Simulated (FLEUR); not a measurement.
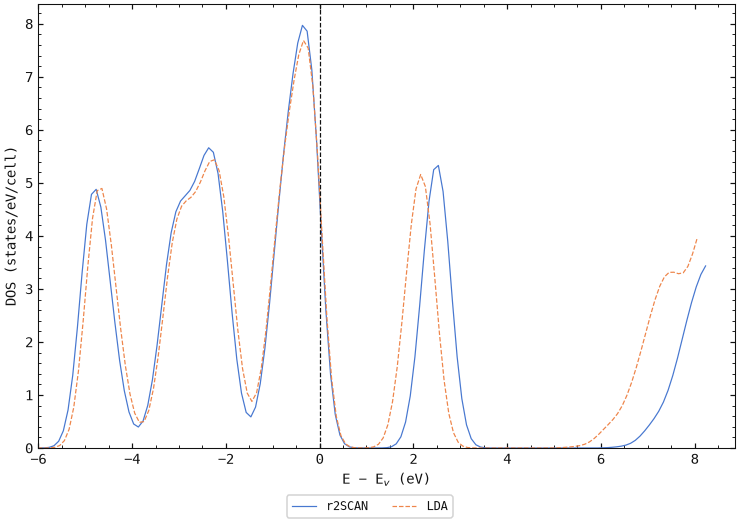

Total densities of states of Br, space group Cmce (No. 64), 4 atoms in the primitive cell (a = 4.09 Å, b = 4.09 Å, c = 8.70 Å, α = 90.00°, β = 90.00°, γ = 69.26°), by two methods on the same cell. The DOS curves are built from the levels of the k mesh with Gaussians 0.55 eV wide, which also blur the band edges; ripples of that width can come from the mesh. Each is counted from its own valence-band top.

What changes from one method to the other?

r2SCAN gives a gap of 2.10 eV and LDA gives a gap of 1.71 eV.

Settings. r2SCAN: all-electron, no spin polarisation, no spin-orbit coupling, 7×7×3 k mesh, Fermi-Dirac smearing of 0.05 eV (FLEUR MaX-R8.1 (later development tree)). LDA: all-electron, no spin polarisation, no spin-orbit coupling, 7×7×3 k mesh, Fermi-Dirac smearing of 0.05 eV (FLEUR MaX-R8.1 (later development tree)).

Gaps are the smallest over all k points computed. Spin-orbit coupling is left out, which matters for Br. LDA, GGA and most meta-GGA functionals understate gaps. r2SCAN: the meta-GGA is that of a development version, with a GGA for the radial functions and cores and without core tails.

Wall times with 4 atoms in the input: LDA band structure, 2.6 min on 4 MPI ranks of Intel Xeon 6975P-C (Granite Rapids); r2SCAN band structure, 7.5 min on 4 MPI ranks of Arm Neoverse V2. Each time covers all that its run computed. The hosts were shared, so the times are rough.
